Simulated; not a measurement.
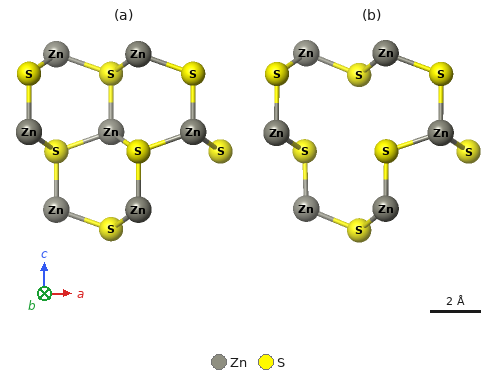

Left: perfect ZnS. Right: the same region with one point defect, after relaxing the atoms in a supercell of 16 sites. Style: ball-and-stick. Shown: the atoms within 5.1 Å of one point, in a slice 5.0 Å thick across the line of sight, along the b axis.

The calculation used DFT PBE, scalar-relativistic, plane waves, PAW. (plane-wave cutoff 420 eV; k-point mesh 4 × 3 × 3; occupations gaussian; smearing width 0.01 eV; mesh shifted by (0.5, 0, 0); collinear spin) The cell is small and the k-mesh coarse, so the numbers are rough. A uniform background neutralises the charged cell. The axes drawn are those of the host's conventional cell.

> What kind of defect was made?

A zinc atom is taken out (a vacancy).

The charge state of the cell is −1.

> How does the lattice respond?

Around the empty Zn site the host had 4 S at 2.36 Å; after relaxation the nearest atoms are 4 S at 2.31 to 2.35 Å. Of the host's atoms, a zinc atom moves furthest from its site, by 0.09 Å.

Wall-clock times, where recorded: PBE single point (16 atoms), 2.1 s; PBE relaxation (15 atoms), 35 s. They ran on 4 threads of Intel Xeon 6975P-C (Granite Rapids). This isn't a like-for-like benchmark. The machines were shared with other jobs. The program was a development build.
